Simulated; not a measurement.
Input of the run:

```
crystal:
  lattice:
    - [4.68709547, 0.0, 0.0]
    - [-2.34354774, 4.05914113, 0.0]
    - [0.0, 0.0, 8.51888888]
  atoms:
    - { symbol: Sb, position: [0.3333, 0.6667, 0.25], spin: 0.0 }
    - { symbol: Sb, position: [0.6666, 0.3333, 0.75], spin: 0.0 }
    - { symbol: Au, position: [0.3333, 0.6667, 0.75], spin: 0.0 }
    - { symbol: Au, position: [0.6666, 0.3333, 0.25], spin: 0.0 }
    - { symbol: Eu, position: [0.0, 0.0, 0.0], spin: 7.0 }
    - { symbol: Eu, position: [0.0, 0.0, 0.5], spin: -7.0 }
kpoints:
  mp_grid: { grid: [6, 6, 3], shift: [0, 0, 0] }
magnetization:
  spin_polarized: true
scf:
  occupations: { method: fermi_dirac }
  lower_state_search: "off"
  max_iter: 200
hamiltonian:
  pseudopotentials: { kind: paw }
  xc: pbe
basis:
  ecutwfc: 420
  fft_grid_basis: typed
output:
  forces: true
  stress: true
  eigenvalues: true
  bader: true
  populations: true
  elf: true
  write_potential: true
  volumetric_format: npy
  dos:
    e_range: [-12, 8]
    de: 0.05
    projected: { site_lists: { Au: [Au], Eu: [Eu], Sb: [Sb] } }
checkpoint:
  read: saved_state
```

What Bader charges does it give?

The Bader charges are Eu +1.36 e, Sb −0.45 e and Au −0.91 e. Summed over the cell, Eu gives up most (2.7 e) and Au takes most (1.8 e). Sb has the largest basins, 30.9 Å³ on average, and Eu the smallest, 21.5 Å³.

This magnetic state lies 3 meV an atom above the lowest one found. Spin-orbit coupling is left out, which matters for Au and Eu.

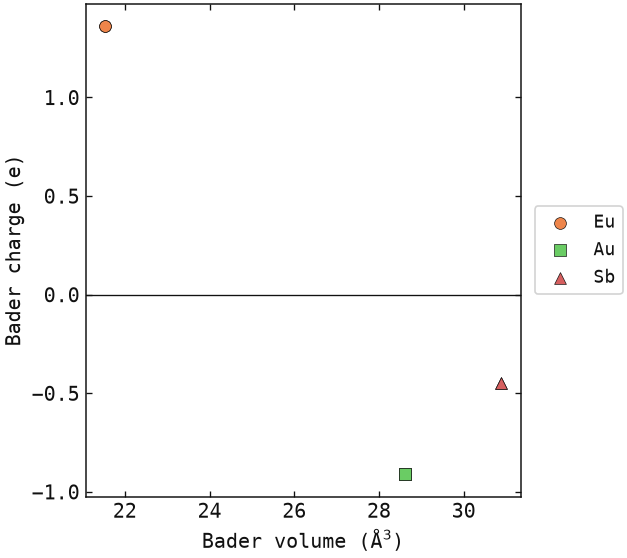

Bader charges of the atoms (positive: electrons lost), against the volumes of their basins.

The picture comes from a calculation with the program.

Time and hardware: the run behind this (6 atoms in its input) took 3 min on one thread (processor not recorded). The program was a development build.
